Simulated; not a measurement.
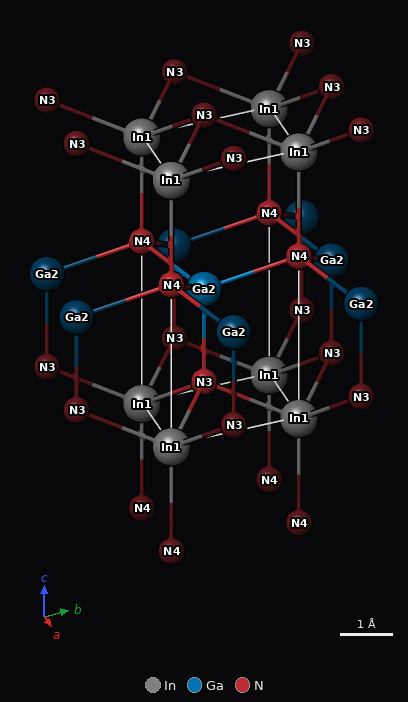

Figure 1. The structure (ball-and-stick view of the cell of the calculation, seen slightly off an axis; neighbours outside the cell are drawn fainter; atoms are numbered from 1 in the order of the input). An atom can appear more than once, as a periodic image. Near neighbours in the periodic cell (some may lie outside the picture): In has 4 N at 2.05 to 2.10 Å; Ga has 4 N at 1.87 to 1.95 Å; N has 1 Ga at 1.87 Å and 3 In at 2.05 Å; N has 3 Ga at 1.95 Å and 1 In at 2.10 Å.

# InGaN2: a changed input and its effect

System: InGaN2 (4 atoms in the cell).
Method of run A: DFT, PBEsol, plane waves, PAW, no spin polarisation.

The structure derives from a Materials Project entry. Text and figures count atoms from 1; the logs count them from 0 in places.

**Input, run A**
```yaml
crystal:
  lattice:
    - [3.2395069204, 0.0, 0.0]
    - [-1.6197534602, 2.8054952888, 0.0]
    - [0.0, 0.0, 5.360433123]
  atoms:
    - { symbol: In, position: [0.0, 0.0, 0.9936117665] }
    - { symbol: Ga, position: [0.6666666667, 0.3333333333, 0.4973199888] }
    - { symbol: "N", position: [0.6666666667, 0.3333333333, 0.1486516354] }
    - { symbol: "N", position: [0.0, 0.0, 0.6020156093] }
basis:
  ecutwfc: 420
kpoints:
  mp_grid: { grid: [12, 12, 8] }
hamiltonian:
  xc: pbesol
scf:
  occupations: { method: fixed }
  eigensolver: { kind: davidson }
output:
  forces: true
  eigenvalues: true
  stress: true
```

Launched with:
```bash
dft run input.yaml --threads 1 --pin off --max-ram 3072MiB --backend cpu --events-out ev --progress --plain --runs-dir out
```

Hardware: 1 thread of Intel Xeon (Sapphire Rapids), 192 GiB of memory available, shared host.

**Output, shortened to warnings, some set-up lines, iterations and results (run A)**
```
Basis set: ecut = 420 eV, 965 PW (Γ), exchange–correlation on 48×48×72 points (8 copies of the dense FFT grid, shifted against one another)
Symmetry: 6 space group operations
k-points: 131 of 1152 (time reversal used)
Initial density: superposition of atomic densities (neutral atoms: chi_scale 0, normalization atom), corrected by the library's trained network
[...]
SCF iter   1: F=—  HF=-10026.197512 eV  |F-HF|=—  |Δ(HF+E_count)|=         —  Δρ=1.35e-2  dr2=9.16e-2  ethr=1.77e-3  ⟨swp⟩=7.2  Hψ=13739  notcnv=0
SCF iter   2: F=—  HF=-10026.172903 eV  |F-HF|=—  |Δ(HF+E_count)|=   2.46e-2  Δρ=2.34e-3  dr2=2.73e-3  ethr=7.73e-6  ⟨swp⟩=3.2  Hψ=14700  notcnv=0
SCF iter   3: F=—  HF=-10026.172335 eV  |F-HF|=—  |Δ(HF+E_count)|=   5.68e-4  Δρ=9.57e-4  dr2=4.09e-4  ethr=7.57e-6  ⟨swp⟩=3.0  Hψ=6506  notcnv=0
SCF iter   4: F=—  HF=-10026.172329 eV  |F-HF|=—  |Δ(HF+E_count)|=   5.79e-6  Δρ=3.04e-4  dr2=4.71e-5  ethr=1.14e-6  ⟨swp⟩=3.5  Hψ=7272  notcnv=0  defer=26
SCF iter   5: F=—  HF=-10026.172329 eV  |F-HF|=—  |Δ(HF+E_count)|=   6.78e-7  Δρ=1.57e-4  dr2=8.73e-6  ethr=1.31e-7  ⟨swp⟩=4.2  Hψ=9149  notcnv=0  defer=2
SCF iter   6: F=—  HF=-10026.172328 eV  |F-HF|=—  |Δ(HF+E_count)|=   8.29e-7  Δρ=4.93e-5  dr2=1.10e-6  ethr=2.42e-8  ⟨swp⟩=3.0  Hψ=7834  notcnv=0
SCF iter   7: F=—  HF=-10026.172328 eV  |F-HF|=—  |Δ(HF+E_count)|=   5.98e-7  Δρ=2.04e-5  dr2=2.25e-7  ethr=3.04e-9  ⟨swp⟩=3.0  Hψ=8267  notcnv=0
SCF iter   8: F=-10026.172328 eV  HF=-10026.172328 eV  |F-HF|=8.62e-10  |Δ(HF+E_count)|=   1.31e-8  Δρ=6.87e-6  dr2=2.30e-8  ethr=6.25e-10  ⟨swp⟩=3.0  Hψ=7282  notcnv=0
SCF 1 converged in 8 iterations: F = -10026.172328 eV  dr2 = 2.30e-8
  Residual-converged pass: ⟨swp⟩=3.0  Hψ=7615  notcnv=0  max |occ|·‖R‖ = 6.1e-6 eV (tolerance 6.7e-6 eV)  dr2=2.39e-8  dr2_onsite=4.06e-9  max |Δocc| = 0.0e0
SCF converged after 8 iterations
Free energy (F): -10026.172328 eV
Harris-Foulkes:  -10026.172328 eV  (|F-HF|=8.62e-10)
Internal energy: -10026.172328 eV  (E = F + TS)
E sigma→0 (E₀):  -10026.172328 eV
Fermi energy:    11.254608 eV
--- Per-component energies (eV) ---
  E_band       = 37.280450
  E_kinetic    = 628.170099
  E_local      = -3107.284098  (includes V_loc(G=0)·N_el)
  E_nonlocal   = 892.991637
  E_hartree    = 1349.821390
  E_xc         = -402.279251
  E_vxc        = -312.044762  (∫ρ·V_xc dr)
  E_paw        = -6286.072676  (= ΣΔE_a)
  E_vpaw       = -764.197166  (= ΣTr[D̂ρ^β])
  E_aug_tail   = 0.000171  (compensation charges beyond the density's cutoff)
  E_ewald      = -3102.674678
  E_core_change = 1.155078  (= ΣΔE_core)
  E_smearing   = -0.000000  (= −TS)
  E_closure    = -0.000000  (closes the sum)
  Σ components = -10026.172328   (vs F -10026.172328, Δ=0.00e0)
--- Forces (eV/Å), atoms counted from 1 ---
  atom   1  In     0.00000000    -0.00000000    -0.00010491
  atom   2  Ga    -0.00000000     0.00000000     0.00013023
  atom   3  N      0.00000000    -0.00000000    -0.00003565
  atom   4  N      0.00000000    -0.00000000     0.00003583
  max |Σ_I F_I| component: 2.55e-5 eV/Å
--- Stress (GPa, compression-positive) ---
       17.997551       0.000000       0.000000
        0.000000      17.997551      -0.000000
        0.000000      -0.000000      17.998527
  P = ⅓ Tr σ = 17.9979 GPa (179.979 kbar)
```

The input of run B differs as follows (lines with − go, lines with + come):
```diff
-    - [3.2395069204, 0.0, 0.0]
-    - [-1.6197534602, 2.8054952888, 0.0]
-    - [0.0, 0.0, 5.360433123]
+    - [3.1603220302, 0.0, 0.0]
+    - [-1.5801610151, 2.7369191623, 0.0]
+    - [0.0, 0.0, 5.2761367582]
-    - { symbol: In, position: [0.0, 0.0, 0.9936117665] }
-    - { symbol: Ga, position: [0.6666666667, 0.3333333333, 0.4973199888] }
-    - { symbol: "N", position: [0.6666666667, 0.3333333333, 0.1486516354] }
-    - { symbol: "N", position: [0.0, 0.0, 0.6020156093] }
+    - { symbol: In, position: [0.0, 0.0, 0.9907944571] }
+    - { symbol: Ga, position: [0.6666666667, 0.3333333333, 0.4979054267] }
+    - { symbol: "N", position: [0.6666666667, 0.3333333333, 0.1509545557] }
+    - { symbol: "N", position: [0.0, 0.0, 0.6019445605] }
+  symmetry: { detect: false }
-  xc: pbesol
+  xc: pbe
-  eigensolver: { kind: davidson }
```

What does this change do to the results?

The total energies belong to different methods, so their difference says nothing on which is more stable or more accurate. The gap on the mesh goes from 0.61 to 0.83 eV. The pressure goes from 18.00 to 42.26 GPa. The largest force goes from 0.000 to 0.049 eV/Å. The volume per atom goes from 12.18 to 11.41 Å³. The functional changes from PBEsol to PBE. The SCF takes 7 iterations against 8. The irreducible k-points go from 131 to 580. The plane waves at Γ go from 965 to 881. On the same kind of shared host run B took about 2.9 times as long.

**Output, shortened to warnings, some set-up lines, iterations and results (run B)**
```
Basis set: ecut = 420 eV, 881 PW (Γ), exchange–correlation on 48×48×72 points (8 copies of the dense FFT grid, shifted against one another)
Symmetry: 1 space group operations
k-points: 580 of 1152 (time reversal used)
Initial density: superposition of atomic densities (neutral atoms: chi_scale 0, normalization atom), corrected by the library's trained network
[...]
SCF iter   1: F=—  HF=-10148.147234 eV  |F-HF|=—  |Δ(HF+E_count)|=         —  Δρ=2.68e-3  dr2=3.37e-3  ethr=1.77e-3  ⟨swp⟩=5.1  Hψ=48473  notcnv=0  defer=1153
SCF iter   2: F=—  HF=-10148.146982 eV  |F-HF|=—  |Δ(HF+E_count)|=   2.52e-4  Δρ=1.06e-3  dr2=5.12e-4  ethr=9.37e-6  ⟨swp⟩=2.2  Hψ=26653  notcnv=0  defer=1160
SCF iter   3: F=—  HF=-10148.147028 eV  |F-HF|=—  |Δ(HF+E_count)|=   4.62e-5  Δρ=4.60e-4  dr2=1.03e-4  ethr=1.42e-6  ⟨swp⟩=3.0  Hψ=24054  notcnv=0  defer=1160
SCF iter   4: F=—  HF=-10148.147050 eV  |F-HF|=—  |Δ(HF+E_count)|=   2.16e-5  Δρ=1.40e-4  dr2=9.55e-6  ethr=2.85e-7  ⟨swp⟩=2.1  Hψ=21648  notcnv=0  defer=65
SCF iter   5: F=—  HF=-10148.147084 eV  |F-HF|=—  |Δ(HF+E_count)|=   3.47e-5  Δρ=5.87e-5  dr2=1.54e-6  ethr=2.65e-8  ⟨swp⟩=2.0  Hψ=22514  notcnv=0  defer=1
SCF iter   6: F=—  HF=-10148.147085 eV  |F-HF|=—  |Δ(HF+E_count)|=   2.79e-7  Δρ=2.34e-5  dr2=1.99e-7  ethr=4.29e-9  ⟨swp⟩=2.0  Hψ=22659  notcnv=0  defer=1
SCF iter   7: F=-10148.147085 eV  HF=-10148.147085 eV  |F-HF|=5.25e-9  |Δ(HF+E_count)|=   1.10e-7  Δρ=8.58e-6  dr2=3.42e-8  ethr=2.78e-10  ⟨swp⟩=6.4  Hψ=62576  notcnv=0
SCF 1 converged in 7 iterations: F = -10148.147085 eV  dr2 = 3.42e-8
SCF converged after 7 iterations
Free energy (F): -10148.147085 eV
Harris-Foulkes:  -10148.147085 eV  (|F-HF|=5.25e-9)
Internal energy: -10148.147085 eV  (E = F + TS)
E sigma→0 (E₀):  -10148.147085 eV
Fermi energy:    12.594842 eV
--- Per-component energies (eV) ---
  E_band       = 77.474502
  E_kinetic    = 635.835657
  E_local      = -3009.015382  (includes V_loc(G=0)·N_el)
  E_nonlocal   = 891.634661
  E_hartree    = 1319.474475
  E_xc         = -408.056666
  E_vxc        = -315.273537  (∫ρ·V_xc dr)
  E_paw        = -6406.321379  (= ΣΔE_a)
  E_vpaw       = -764.655382  (= ΣTr[D̂ρ^β])
  E_aug_tail   = 0.000091  (compensation charges beyond the density's cutoff)
  E_ewald      = -3171.698541
  E_smearing   = -0.000000  (= −TS)
  E_closure    = -0.000000  (closes the sum)
  Σ components = -10148.147085   (vs F -10148.147085, Δ=0.00e0)
--- Forces (eV/Å), atoms counted from 1 ---
  atom   1  In    -0.00000001     0.00000001    -0.04893342
  atom   2  Ga     0.00000000     0.00000003     0.03755514
  atom   3  N      0.00000002    -0.00000002     0.03085462
  atom   4  N     -0.00000003     0.00000002    -0.01945966
  max |Σ_I F_I| component: 1.67e-5 eV/Å
--- Stress (GPa, compression-positive) ---
       42.174694      -0.000000      -0.000000
       -0.000000      42.174694       0.000000
       -0.000000       0.000000      42.429301
  P = ⅓ Tr σ = 42.2596 GPa (422.596 kbar)
```

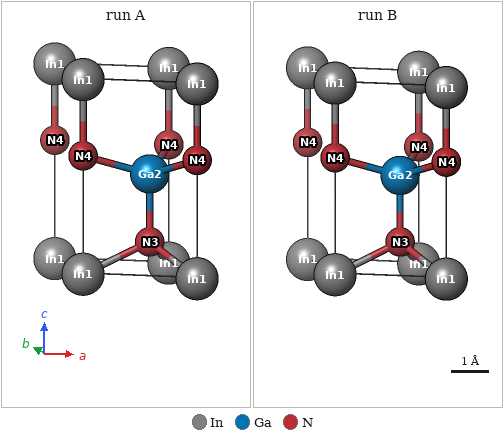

Figure 2. The two input geometries at one scale (ball-and-stick view of the cell of the calculation, seen slightly off an axis). In1 moves most relative to the cell: 0.015 Å. By element the largest moves are In 0.015 Å, N 0.012 Å, Ga 0.003 Å. The drawn cell changes as follows: a = b 3.240 → 3.160 Å (−2.4 %), c 5.360 → 5.276 Å (−1.6 %); the volume changes by −6.3 %. Among the contacts that change: In1–N4 2.099 → 2.052 Å, Ga2–N4 1.953 → 1.905 Å, Ga2–N3 1.869 → 1.831 Å, In1–N3 2.047 → 2.011 Å.

**The two runs side by side**

```csv
quantity,run A,run B
outcome,converged,converged
free energy per atom (eV),−2506.5431,−2537.0368
gap on the mesh (eV),0.61,0.83
pressure (GPa),18.00,42.26
volume per atom (Å³),12.18,11.41
largest force (eV/Å),0.000,0.049
SCF iterations,8,7
irreducible k-points,131,580
plane waves at Γ,965,881
wall time (shared host),21 s,60 s
```

For run A: The cell is under a pressure of 18.0 GPa at this level, so it is not at its volume of zero pressure. For run B: The cell is under a pressure of 42 GPa at this level, so it is not at its volume of zero pressure.
